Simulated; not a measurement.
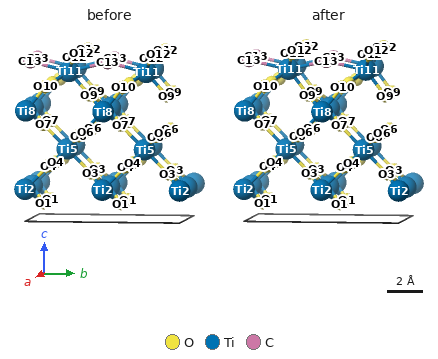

The structure of a slab of composition Ti₄CO₈ (cut from the P4_2/mnm phase) before (left) and after (right) a constrained relaxation, at one scale.

A ball-and-stick model of the 2 × 2 repeat of the cell, outlined in the plane, without the vacuum, seen from a free direction.

Case: C put at a hollow Ti-Ti site. The slab is the (1 0 0) face of TiO2 with C on it. 6 atoms are held fixed.

These are results of DFT PBEsol, scalar-relativistic, plane waves, PAW, not measurements. Settings: plane-wave cutoff 420 eV; k-point mesh 9 × 6 × 1; occupations gaussian; smearing width 0.05 eV; collinear spin; dipole correction; atoms relaxed in a fixed cell; force threshold 0.03 eV/Å; at most 70 steps.

**What changed between the two?**

The run was cut off at its time limit before the relaxation converged, so the last structure is only a point on the way. O12 moves most: 0.20 Å at 10° to the normal (+c side). Largest moves by element: O 0.20 Å, Ti 0.14 Å, C 0.08 Å. The lattice vectors keep their values. Among the contacts that change: Ti11–C13 2.364 → 2.293 Å, O9–Ti11 1.832 → 1.895 Å, O10–Ti11 2.046 → 2.108 Å, Ti11–C13 (another image) 2.364 → 2.407 Å. Bond angles that change, for instance: Ti11–O10–Ti11 91.8° → 88.4°, Ti11–C13–Ti11 152.4° → 155.3°, Ti8–O10–Ti11 131.6° → 134.1°. The energy falls by 0.400 eV per cell of the calculation in 1 geometry step. Largest force component left free by the constraints: 2.4 eV/Å at the start, 1.1 eV/Å at the end. The run took 15 min on 2 threads of Arm Neoverse V1 (shared host), peak memory 1.2 GiB.

Limits of the set-up: the periodic images lie only 2.9 Å apart, so the values are limited by the cell's size.
